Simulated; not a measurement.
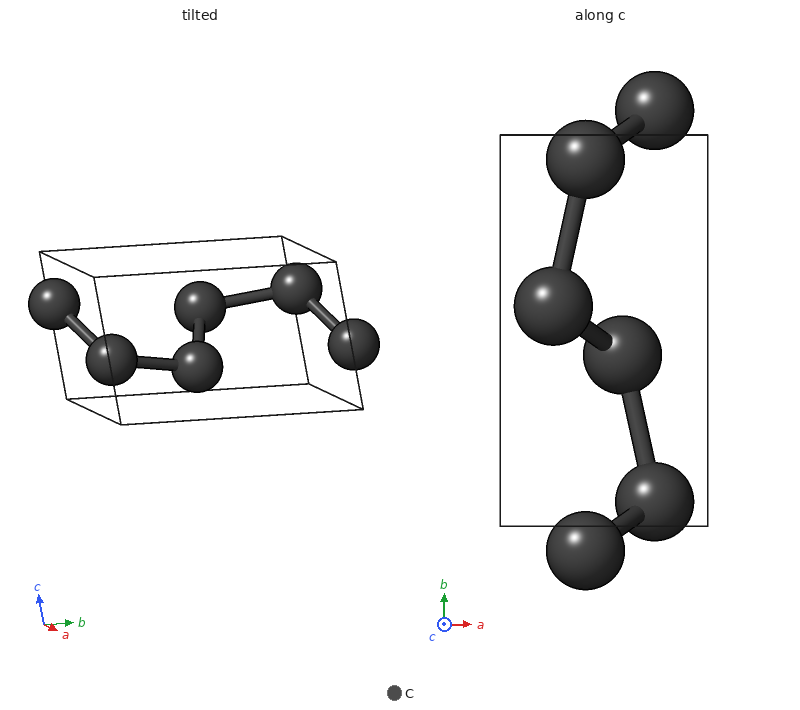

Shown here is a ball-and-stick view of the crystal, taken slightly off an axis and along the c axis. The edges of the conventional unit cell are marked.

**How many atoms does the box hold, once sharing is allowed for?**

4 (carbon), counting shared atoms by their share.

**Identify the Bravais lattice.**

Primitive monoclinic.

**Which of the 230 space groups is it?**

P2_1 (No. 4), with C on 2a and C on 2a.

**Does the bonding give isolated units, chains, sheets or a framework?**

The bonds build a three-dimensional framework.

The initial geometry was an entry, possibly a prediction, of the Crystallography Open Database. The cell was then strained or its atoms displaced on purpose. It was run through an electronic-structure code as a DFT input.

At this level of theory the run's own cell isn't at rest (force components up to 1.7 eV/Å), so its distances can differ from those at equilibrium, the more so the softer the solid.

Timing: the PBE single point behind this (4 atoms in its input) took 3.6 s of wall time on 2 threads of Arm Neoverse V1, with a peak memory of 0.36 GiB. The host was shared, and the program was a development build.
